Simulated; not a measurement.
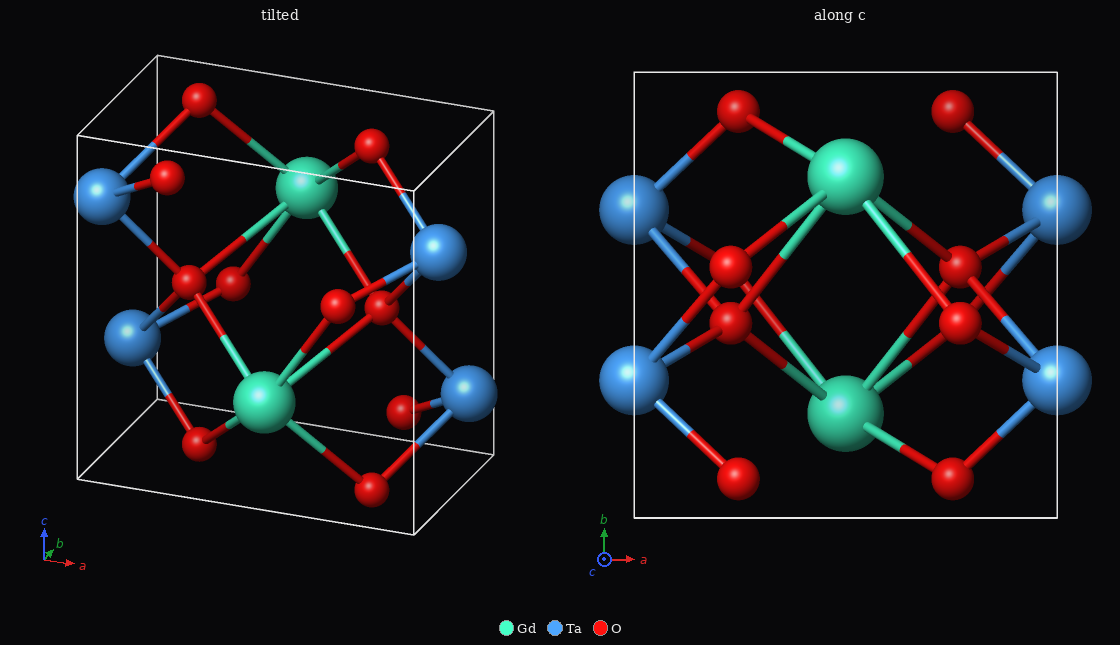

The figure gives a ball-and-stick picture of the atoms, viewed slightly off an axis and along the c axis. The lines enclose the conventional unit cell; boundary atoms appear with their images. Cell: a = 5.27 Å, b = 5.52 Å, c = 5.36 Å, α = 90.00°, β = 96.55°, γ = 90.00°.

Origin of the cell: a structure as deposited in the Crystallography Open Database. The cell was then strained or its atoms displaced on purpose. An electronic-structure calculation with the program was run on it.

Q: Summary of the structure:

A: It has the composition GdTaO4. It is primitive monoclinic, space group P2/c (No. 13). Atoms per cell: 12 (2 Gd, 2 Ta, 8 O). The coordination shell of Gd holds eight O at about 2.3 to 2.6 Å. Every Ta atom has six O at about 1.9 to 2.2 Å as neighbours. O takes two kinds of site: 4g with two Gd and two Ta in a distorted tetrahedral arrangement (about 2.4 to 2.6 Å to Gd, 2.0 to 2.2 Å to Ta); 4g with two Gd and one Ta (about 2.3 to 2.4 Å to Gd, 1.9 Å to Ta). Not all metal-metal contacts are counted. The bonds build a three-dimensional framework.

Computed with an electronic-structure code, DFT r2SCAN, scalar-relativistic, plane waves, PAW. Settings: E_cut = 500 eV, k-points about 0.30 Å⁻¹ apart, Gaussian smearing of 0.05 eV, collinear spins.

Q: Which atoms carry magnetic moments in this run, and how do they order?

A: The state reached is ferromagnetic. Sizes: Gd 6.9 μB; net moment 14.0 μB in the run's cell of 12 atoms.

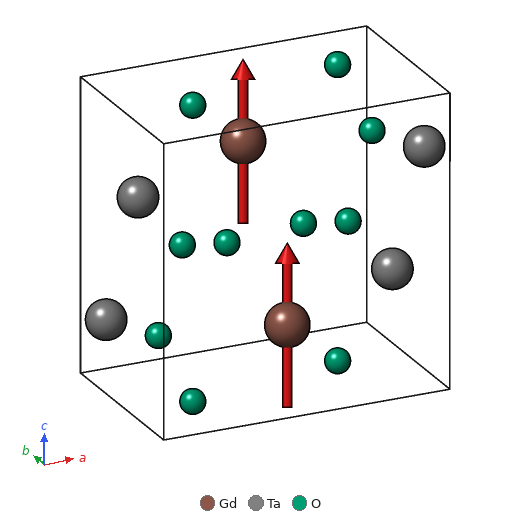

Site moments above 0.25 μB as arrows, small induced ones on non-metal atoms left out (red along the largest or up, blue against, purple across). The run's cell of 12 atoms is drawn, so axes and origin can differ from the first picture.

Q: What is the band gap, if any?

A: An insulator at this level, with a gap of 4.48 eV on the k-mesh.

Q: Do the forces and the stress vanish for this geometry?

A: No. The largest force is 0.37 eV/Å, on O. The pressure is -4.7 GPa, so the cell would contract. The stress isn't hydrostatic: its largest component is 8.0 GPa in size.

Timing: the r2SCAN single point behind this (12 atoms in its input) needed 40 s on 4 threads of Intel Xeon Platinum 8259CL (Skylake/Cascade Lake), with a peak memory of 1.5 GiB. Launch command: `dft run input.yaml --threads 4 --pin off --max-ram 8192MiB --backend cpu --events-out ev --progress --plain --runs-dir out`. The host was shared, so the time is rough. The program was a development build.
